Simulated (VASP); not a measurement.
System: Cu₃Sn, space group Fm-3m, 4 atoms in the primitive cell. The cell is scaled at fixed shape and fractional positions; at the middle volume, cubic a = 6.166 Å. Computed with VASP: PBE, VASP PAW PBE potentials, release 64 (Sn_d, Cu), no spin polarisation, no spin-orbit coupling, 8×8×8 k mesh, 520 eV cutoff, Fermi-Dirac smearing of 0.05 eV.

It is a metal. At 14.65 Å³/atom some levels near the Fermi level are K single above at +0.82 eV, X single above at +0.35 eV and K single below at −1.59 eV (named by k point, degeneracy and side).

### How does each level move against the Fermi level from 13.77 Å³/atom to 15.53 Å³/atom?

K single above goes from +0.96 to +0.71 eV, X single above goes from +0.50 to +0.22 eV and K single below goes from −1.74 to −1.46 eV.

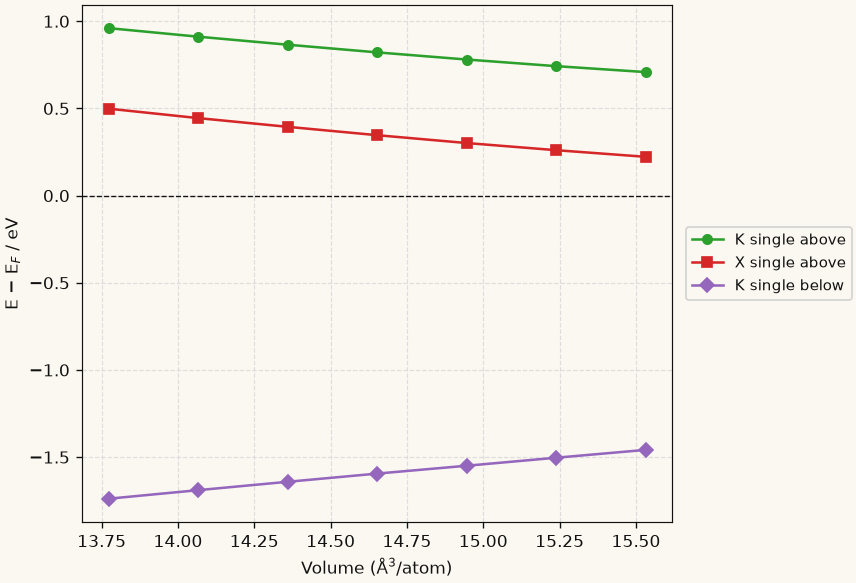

Levels at named k points against volume, from the Fermi level of each run. Each is named by its point, its degeneracy (spin aside) and its side of the Fermi level at the middle volume, where it is the nearest level on that side.

| volume | K single above (eV) | X single above (eV) | K single below (eV) |
| --- | --- | --- | --- |
| 13.77 Å³/atom | 0.96 | 0.50 | −1.74 |
| 14.07 Å³/atom | 0.91 | 0.44 | −1.69 |
| 14.36 Å³/atom | 0.86 | 0.39 | −1.64 |
| 14.65 Å³/atom | 0.82 | 0.35 | −1.59 |
| 14.95 Å³/atom | 0.78 | 0.30 | −1.55 |
| 15.24 Å³/atom | 0.74 | 0.26 | −1.50 |
| 15.53 Å³/atom | 0.71 | 0.22 | −1.46 |

Spin-orbit coupling is left out, which matters for Sn. The cell comes from a database of computed structures, and whether it is the stable form of this composition wasn't checked. The Fermi level is that of this mesh and smearing. The pressure runs from 8 to −5 GPa along the series.

Wall times with 4 atoms in the input: PBE single point, 78 s; PBE equation of state (6 runs), 70 s to 2 min each. They ran on one MPI rank of Intel Xeon Platinum 8375C (Ice Lake). Launch command: `mpirun -np 1 vasp_std > vasp.out`. This isn't a like-for-like benchmark. The hosts were shared with other jobs.
